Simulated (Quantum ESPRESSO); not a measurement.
Tm: band-structure run (part 1 of 3)

Tm (P6₃/mmc, 4 atoms in the cell), computed with Kohn-Sham DFT of a periodic cell, AM05, SSSP 1.3 efficiency PBE, spin-polarised (Quantum ESPRESSO 7.5).

The structure derives from a Materials Project entry.

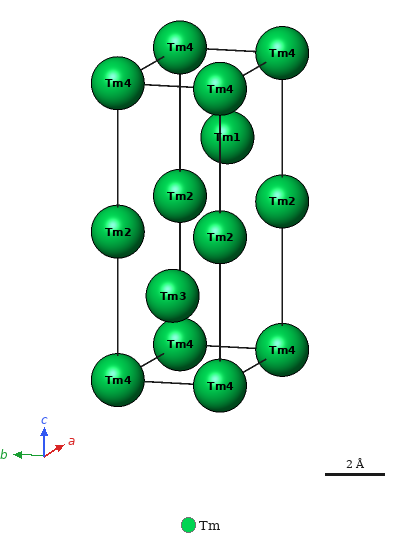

The structure (spheres-only view of the cell of the calculation, seen at an oblique angle; atoms are numbered from 1 in the order of the input).

Results in brief:

```csv
quantity,value
outcome,converged
space group (tolerance 0.01 Å),P6₃/mmc (194)
electrons treated,92
free energy,−50626.1824 eV
Fermi energy,13.448 eV
gap on the k-point mesh,none (metallic)
net moment of the cell,4.05 μB
integrated absolute moment,5.80 μB
pressure,0.92 GPa
largest force (length of the vector),under 0.001 eV/Å
hardware,"1 thread of Arm Neoverse V2, 24 GiB of memory available, shared host"
wall time,30 min
peak memory,1.4 GiB
```

Notes:

Also noted for this run: potentials made for another functional. Notes on the run: eigenvalues not converged. Points of doubt noted for this run: coarse mesh; potentials made for another functional.

Input file:
```
&CONTROL
  calculation = 'scf'
  prefix = 'pwscf'
  outdir = './tmp'
  pseudo_dir = './pseudo'
  tprnfor = .true.
  tstress = .true.
  disk_io = 'low'
/
&SYSTEM
  ibrav = 0
  nat = 4
  ntyp = 1
  ecutwfc = 55
  ecutrho = 440
  nbnd = 63
  input_dft = 'XC-000I-000I-120L-135L-000I-000I'
  occupations = 'smearing'
  smearing = 'fd'
  degauss = 0.00367493
  nspin = 2
  starting_magnetization(1) = 0.087
/
&ELECTRONS
  conv_thr = 8d-10
  electron_maxstep = 120
  mixing_beta = 0.3
/
ATOMIC_SPECIES
Tm   168.9342 Tm.paw.z_23.atompaw.wentzcovitch.v1.2.upf
CELL_PARAMETERS angstrom
   3.5129903509    0.0000000000    0.0000000000
  -1.7564951754    3.0423388871    0.0000000000
   0.0000000000    0.0000000000   11.2474831900
ATOMIC_POSITIONS crystal
Tm     0.6666666667    0.3333333333    0.7500000000
Tm     0.0000000000    0.0000000000    0.5000000000
Tm     0.3333333333    0.6666666667    0.2500000000
Tm     0.0000000000    0.0000000000    0.0000000000
K_POINTS automatic
6 6 2 0 0 0
```

File pp_density.in:
```
&INPUTPP
  prefix = 'pwscf'
  outdir = './tmp'
  filplot = 'density.dat'
  plot_num = 0
/
&PLOT
  nfile = 1
  filepp(1) = 'density.dat'
  iflag = 3
  output_format = 6
  fileout = 'density.cube'
/
```

File pp_potential.in:
```
&INPUTPP
  prefix = 'pwscf'
  outdir = './tmp'
  filplot = 'potential.dat'
  plot_num = 11
/
&PLOT
  nfile = 1
  filepp(1) = 'potential.dat'
  iflag = 3
  output_format = 6
  fileout = 'potential.cube'
/
```

File pp_spin.in:
```
&INPUTPP
  prefix = 'pwscf'
  outdir = './tmp'
  filplot = 'spin.dat'
  plot_num = 6
/
&PLOT
  nfile = 1
  filepp(1) = 'spin.dat'
  iflag = 3
  output_format = 6
  fileout = 'spin.cube'
/
```

File bands.in:
```
&CONTROL
  calculation = 'bands'
  prefix = 'pwscf'
  outdir = './tmp'
  pseudo_dir = './pseudo'
  disk_io = 'low'
  verbosity = 'high'
/
&SYSTEM
  ibrav = 0
  nat = 4
  ntyp = 1
  ecutwfc = 55
  ecutrho = 440
  nbnd = 63
  input_dft = 'XC-000I-000I-120L-135L-000I-000I'
  occupations = 'smearing'
  smearing = 'fd'
  degauss = 0.00367493
  nspin = 2
  starting_magnetization(1) = 0.087
/
&ELECTRONS
  conv_thr = 1d-08
  electron_maxstep = 120
  mixing_beta = 0.3
  diago_full_acc = .true.
/
ATOMIC_SPECIES
Tm   168.9342 Tm.paw.z_23.atompaw.wentzcovitch.v1.2.upf
CELL_PARAMETERS angstrom
   3.5129903509    0.0000000000    0.0000000000
  -1.7564951754    3.0423388871    0.0000000000
   0.0000000000    0.0000000000   11.2474831900
ATOMIC_POSITIONS crystal
Tm     0.6666666667    0.3333333333    0.7500000000
Tm     0.0000000000    0.0000000000    0.5000000000
Tm     0.3333333333    0.6666666667    0.2500000000
Tm     0.0000000000    0.0000000000    0.0000000000
K_POINTS crystal
60
 0.0000000000  0.0000000000  0.0000000000 1
 0.0555555556  0.0000000000  0.0000000000 1
 0.1111111111  0.0000000000  0.0000000000 1
 0.1666666667  0.0000000000  0.0000000000 1
 0.2222222222  0.0000000000  0.0000000000 1
 0.2777777778  0.0000000000  0.0000000000 1
 0.3333333333  0.0000000000  0.0000000000 1
 0.3888888889  0.0000000000  0.0000000000 1
 0.4444444444  0.0000000000  0.0000000000 1
 0.5000000000  0.0000000000  0.0000000000 1
 0.4666666667  0.0666666667  0.0000000000 1
 0.4333333333  0.1333333333  0.0000000000 1
 0.4000000000  0.2000000000  0.0000000000 1
 0.3666666667  0.2666666667  0.0000000000 1
 0.3333333333  0.3333333333  0.0000000000 1
 0.3000000000  0.3000000000  0.0000000000 1
 0.2666666667  0.2666666667  0.0000000000 1
 0.2333333333  0.2333333333  0.0000000000 1
 0.2000000000  0.2000000000  0.0000000000 1
 0.1666666667  0.1666666667  0.0000000000 1
 0.1333333333  0.1333333333  0.0000000000 1
 0.1000000000  0.1000000000  0.0000000000 1
 0.0666666667  0.0666666667  0.0000000000 1
 0.0333333333  0.0333333333  0.0000000000 1
 0.0000000000  0.0000000000  0.0000000000 1
 0.0000000000  0.0000000000  0.2500000000 1
 0.0000000000  0.0000000000  0.5000000000 1
 0.0555555556  0.0000000000  0.5000000000 1
 0.1111111111  0.0000000000  0.5000000000 1
 0.1666666667  0.0000000000  0.5000000000 1
 0.2222222222  0.0000000000  0.5000000000 1
 0.2777777778  0.0000000000  0.5000000000 1
 0.3333333333  0.0000000000  0.5000000000 1
 0.3888888889  0.0000000000  0.5000000000 1
 0.4444444444  0.0000000000  0.5000000000 1
 0.5000000000  0.0000000000  0.5000000000 1
 0.4666666667  0.0666666667  0.5000000000 1
 0.4333333333  0.1333333333  0.5000000000 1
 0.4000000000  0.2000000000  0.5000000000 1
 0.3666666667  0.2666666667  0.5000000000 1
 0.3333333333  0.3333333333  0.5000000000 1
 0.3076923077  0.3076923077  0.5000000000 1
 0.2820512821  0.2820512821  0.5000000000 1
 0.2564102564  0.2564102564  0.5000000000 1
 0.2307692308  0.2307692308  0.5000000000 1
 0.2051282051  0.2051282051  0.5000000000 1
 0.1794871795  0.1794871795  0.5000000000 1
 0.1538461538  0.1538461538  0.5000000000 1
 0.1282051282  0.1282051282  0.5000000000 1
 0.1025641026  0.1025641026  0.5000000000 1
 0.0769230769  0.0769230769  0.5000000000 1
 0.0512820513  0.0512820513  0.5000000000 1
 0.0256410256  0.0256410256  0.5000000000 1
 0.0000000000  0.0000000000  0.5000000000 1
 0.5000000000  0.0000000000  0.5000000000 1
 0.5000000000  0.0000000000  0.2500000000 1
 0.5000000000  0.0000000000  0.0000000000 1
 0.3333333333  0.3333333333  0.0000000000 1
 0.3333333333  0.3333333333  0.2500000000 1
 0.3333333333  0.3333333333  0.5000000000 1
```

Launch command:
```bash
OMP_NUM_THREADS=1 pw.x -in pw.in > pw.out
OMP_NUM_THREADS=1 pp.x -in pp_density.in > pp_density.out
OMP_NUM_THREADS=1 pp.x -in pp_potential.in > pp_potential.out
OMP_NUM_THREADS=1 pp.x -in pp_spin.in > pp_spin.out
OMP_NUM_THREADS=1 pw.x -in bands.in > bands.out
```

Log:
```
This program is part of the open-source Quantum ESPRESSO suite
     for quantum simulation of materials; please cite
         "P. Giannozzi et al., J. Phys.:Condens. Matter 21 395502 (2009);
         "P. Giannozzi et al., J. Phys.:Condens. Matter 29 465901 (2017);
         "P. Giannozzi et al., J. Chem. Phys. 152 154105 (2020);
          URL
     in publications or presentations arising from this work. More details at

     file Tm.paw.z_23.atompaw.wentzcovitch.v1.2.upf: wavefunction(s)  6S 0P 5D 0D 4F 0F renormalized

     IMPORTANT: XC functional enforced from input :
     Exchange-correlation= XC-000I-000I-120L-135L-000I-000I
                           (   0   0 120 135   0   0   0)
     Any further DFT definition will be discarded
     Please, verify this is what you really want

     Message from routine setup:
     using ibrav=0 with symmetry is DISCOURAGED, use correct ibrav instead

     G-vector sticks info
     --------------------
     sticks:   dense  smooth     PW     G-vecs:    dense   smooth      PW
     Sum        1345     673    199               126429    44777    7237

     Using Slab Decomposition

     bravais-lattice index     =            0
     lattice parameter (alat)  =       6.6386  a.u.
     unit-cell volume          =     811.2160 (a.u.)^3
     number of atoms/cell      =            4
     number of atomic types    =            1
     number of electrons       =        92.00
     number of Kohn-Sham states=           63
     kinetic-energy cutoff     =      55.0000  Ry
     charge density cutoff     =     440.0000  Ry
     scf convergence threshold =      8.0E-10
     mixing beta               =       0.3000
     number of iterations used =            8  plain     mixing
     Exchange-correlation= XC-000I-000I-120L-135L-000I-000I
                           (   0   0 120 135   0   0   0)

     celldm(1)=   6.638590  celldm(2)=   0.000000  celldm(3)=   0.000000
     celldm(4)=   0.000000  celldm(5)=   0.000000  celldm(6)=   0.000000

     crystal axes: (cart. coord. in units of alat)
               a(1) = (   1.000000   0.000000   0.000000 )
               a(2) = (  -0.500000   0.866025   0.000000 )
               a(3) = (   0.000000   0.000000   3.201683 )

     reciprocal axes: (cart. coord. in units 2 pi/alat)
               b(1) = (  1.000000  0.577350 -0.000000 )
               b(2) = (  0.000000  1.154701  0.000000 )
               b(3) = (  0.000000 -0.000000  0.312336 )

     PseudoPot. # 1 for Tm read from file:
     Tm.paw.z_23.atompaw.wentzcovitch.v1.2.upf
     Pseudo is Projector augmented-wave + core cor, Zval = 23.0
     Generated using ATOMPAW code
     Shape of augmentation charge: BESSEL
     Using radial grid of 1116 points,  8 beta functions with:
                l(1) =   0
                l(2) =   0
                l(3) =   1
                l(4) =   1
                l(5) =   2
                l(6) =   2
                l(7) =   3
                l(8) =   3
     Q(r) pseudized with 0 coefficients

     atomic species   valence    mass     pseudopotential
     Tm               23.00   168.93420     Tm( 1.00)

     Starting magnetic structure
     atomic species   magnetization
     Tm              0.087

     24 Sym. Ops., with inversion, found (12 have fractional translation)

   Cartesian axes

     site n.     atom                  positions (alat units)
         1        Tm     tau(   1) = (   0.5000000   0.2886751   2.4012626  )
         2        Tm     tau(   2) = (   0.0000000   0.0000000   1.6008417  )
         3        Tm     tau(   3) = (  -0.0000000   0.5773503   0.8004209  )
         4        Tm     tau(   4) = (   0.0000000   0.0000000   0.0000000  )

     number of k points=    14  Fermi-Dirac smearing, width (Ry)=  0.0037
                       cart. coord. in units 2pi/alat
        k(    1) = (   0.0000000   0.0000000   0.0000000), wk =   0.0138889
        k(    2) = (   0.0000000   0.0000000  -0.1561678), wk =   0.0138889
        k(    3) = (   0.0000000   0.1924501   0.0000000), wk =   0.0833333
        k(    4) = (   0.0000000   0.1924501  -0.1561678), wk =   0.0833333
        k(    5) = (   0.0000000   0.3849002   0.0000000), wk =   0.0833333
        k(    6) = (   0.0000000   0.3849002  -0.1561678), wk =   0.0833333
        k(    7) = (   0.0000000  -0.5773503   0.0000000), wk =   0.0416667
        k(    8) = (   0.0000000  -0.5773503  -0.1561678), wk =   0.0416667
        k(    9) = (   0.1666667   0.2886751   0.0000000), wk =   0.0833333
        k(   10) = (   0.1666667   0.2886751  -0.1561678), wk =   0.0833333
        k(   11) = (   0.1666667   0.4811252   0.0000000), wk =   0.1666667
        k(   12) = (   0.1666667   0.4811252  -0.1561678), wk =   0.1666667
        k(   13) = (   0.3333333   0.5773503   0.0000000), wk =   0.0277778
        k(   14) = (   0.3333333   0.5773503  -0.1561678), wk =   0.0277778

     Dense  grid:   126429 G-vectors     FFT dimensions: (  45,  45, 144)

     Smooth grid:    44777 G-vectors     FFT dimensions: (  32,  32, 108)

     WARNING: libxc functional with ID  120 depends
      on external parameters: check the user_guide of
      QE if you need to modify them or to check their
      default values.

     WARNING: libxc functional with ID  135 depends
      on external parameters: check the user_guide of
      QE if you need to modify them or to check their
      default values.
     Generating pointlists ...
     new r_m :   0.4071 (alat units)  2.7026 (a.u.) for type    1

     Initial potential from superposition of free atoms

     starting charge      91.9825, renormalised to      92.0000
     Starting wfcs are  128 randomized atomic wfcs

     Self-consistent Calculation

     iteration #  1     ecut=    55.00 Ry     beta= 0.30
     Davidson diagonalization with overlap
     ethr =  1.00E-02,  avg # of iterations =  2.4

     total energy              =   -3717.04567875 Ry
     estimated scf accuracy    <       6.02074027 Ry

     total magnetization       =     0.62 Bohr mag/cell
     absolute magnetization    =     0.62 Bohr mag/cell

     iteration #  2     ecut=    55.00 Ry     beta= 0.30
     Davidson diagonalization with overlap
     ethr =  6.54E-03,  avg # of iterations =  6.1

     total energy              =   -3712.32942465 Ry
     estimated scf accuracy    <      93.04772751 Ry

     total magnetization       =    16.04 Bohr mag/cell
     absolute magnetization    =    16.07 Bohr mag/cell

     iteration #  3     ecut=    55.00 Ry     beta= 0.30
     Davidson diagonalization with overlap
     ethr =  6.54E-03,  avg # of iterations =  3.2

     total energy              =   -3720.93971504 Ry
     estimated scf accuracy    <       4.87212177 Ry

     total magnetization       =     5.14 Bohr mag/cell
     absolute magnetization    =     5.14 Bohr mag/cell

     iteration #  4     ecut=    55.00 Ry     beta= 0.30
     Davidson diagonalization with overlap
     ethr =  5.30E-03,  avg # of iterations =  1.0

     total energy              =   -3720.45622850 Ry
     estimated scf accuracy    <       1.74790457 Ry

     total magnetization       =     2.74 Bohr mag/cell
     absolute magnetization    =     2.74 Bohr mag/cell

     iteration #  5     ecut=    55.00 Ry     beta= 0.30
     Davidson diagonalization with overlap
     ethr =  1.90E-03,  avg # of iterations =  2.0

     total energy              =   -3720.27740646 Ry
     estimated scf accuracy    <      42.04300732 Ry

     total magnetization       =    11.78 Bohr mag/cell
     absolute magnetization    =    11.82 Bohr mag/cell

     iteration #  6     ecut=    55.00 Ry     beta= 0.30
     Davidson diagonalization with overlap
     ethr =  1.90E-03,  avg # of iterations =  1.0

     total energy              =   -3720.93611423 Ry
     estimated scf accuracy    <       0.43175196 Ry

     total magnetization       =     4.91 Bohr mag/cell
     absolute magnetization    =     4.91 Bohr mag/cell

     iteration #  7     ecut=    55.00 Ry     beta= 0.30
     Davidson diagonalization with overlap
     ethr =  4.69E-04,  avg # of iterations =  1.1

     total energy              =   -3720.95388490 Ry
     estimated scf accuracy    <       0.52111798 Ry

     total magnetization       =     4.51 Bohr mag/cell
     absolute magnetization    =     4.51 Bohr mag/cell

     iteration #  8     ecut=    55.00 Ry     beta= 0.30
     Davidson diagonalization with overlap
     ethr =  4.69E-04,  avg # of iterations =  1.0

     total energy              =   -3720.93795107 Ry
     estimated scf accuracy    <       0.73411276 Ry

     total magnetization       =     3.42 Bohr mag/cell
     absolute magnetization    =     3.67 Bohr mag/cell

     iteration #  9     ecut=    55.00 Ry     beta= 0.30
     Davidson diagonalization with overlap
     ethr =  4.69E-04,  avg # of iterations =  1.0

     total energy              =   -3720.96292942 Ry
     estimated scf accuracy    <       1.80625306 Ry

     total magnetization       =     5.05 Bohr mag/cell
     absolute magnetization    =     5.24 Bohr mag/cell

     iteration # 10     ecut=    55.00 Ry     beta= 0.30
     Davidson diagonalization with overlap
     ethr =  4.69E-04,  avg # of iterations =  1.0

     total energy              =   -3720.95141484 Ry
     estimated scf accuracy    <       2.23357110 Ry

     total magnetization       =     5.59 Bohr mag/cell
     absolute magnetization    =     5.84 Bohr mag/cell

     iteration # 11     ecut=    55.00 Ry     beta= 0.30
     Davidson diagonalization with overlap
     ethr =  4.69E-04,  avg # of iterations =  1.0

     total energy              =   -3720.95822516 Ry
     estimated scf accuracy    <       0.59051866 Ry

     total magnetization       =     5.00 Bohr mag/cell
     absolute magnetization    =     5.31 Bohr mag/cell

     iteration # 12     ecut=    55.00 Ry     beta= 0.30
     Davidson diagonalization with overlap
     ethr =  4.69E-04,  avg # of iterations =  1.0

     total energy              =   -3720.94930126 Ry
     estimated scf accuracy    <       0.73823858 Ry

     total magnetization       =     5.36 Bohr mag/cell
     absolute magnetization    =     5.88 Bohr mag/cell

     iteration # 13     ecut=    55.00 Ry     beta= 0.30
     Davidson diagonalization with overlap
     ethr =  4.69E-04,  avg # of iterations =  1.0

     total energy              =   -3720.95527356 Ry
     estimated scf accuracy    <       0.15816498 Ry

     total magnetization       =     4.93 Bohr mag/cell
     absolute magnetization    =     5.57 Bohr mag/cell

     iteration # 14     ecut=    55.00 Ry     beta= 0.30
     Davidson diagonalization with overlap
     ethr =  1.72E-04,  avg # of iterations =  1.0

     total energy              =   -3720.95324051 Ry
     estimated scf accuracy    <       0.26265772 Ry

     total magnetization       =     4.70 Bohr mag/cell
     absolute magnetization    =     5.44 Bohr mag/cell

     iteration # 15     ecut=    55.00 Ry     beta= 0.30
     Davidson diagonalization with overlap
     ethr =  1.72E-04,  avg # of iterations =  1.0

     total energy              =   -3720.95474686 Ry
     estimated scf accuracy    <       0.00514936 Ry

     total magnetization       =     4.44 Bohr mag/cell
     absolute magnetization    =     5.32 Bohr mag/cell

     iteration # 16     ecut=    55.00 Ry     beta= 0.30
     Davidson diagonalization with overlap
     ethr =  5.60E-06,  avg # of iterations =  3.6

     total energy              =   -3720.95500508 Ry
     estimated scf accuracy    <       0.00099453 Ry

     total magnetization       =     4.52 Bohr mag/cell
     absolute magnetization    =     5.41 Bohr mag/cell

     iteration # 17     ecut=    55.00 Ry     beta= 0.30
     Davidson diagonalization with overlap
     ethr =  1.08E-06,  avg # of iterations =  2.8

     total energy              =   -3720.95529632 Ry
     estimated scf accuracy    <       0.00090719 Ry

     total magnetization       =     4.38 Bohr mag/cell
     absolute magnetization    =     5.48 Bohr mag/cell

     iteration # 18     ecut=    55.00 Ry     beta= 0.30
     Davidson diagonalization with overlap
     ethr =  9.86E-07,  avg # of iterations =  1.4

     total energy              =   -3720.95547892 Ry
     estimated scf accuracy    <       0.00582100 Ry

     total magnetization       =     4.29 Bohr mag/cell
     absolute magnetization    =     5.58 Bohr mag/cell
```
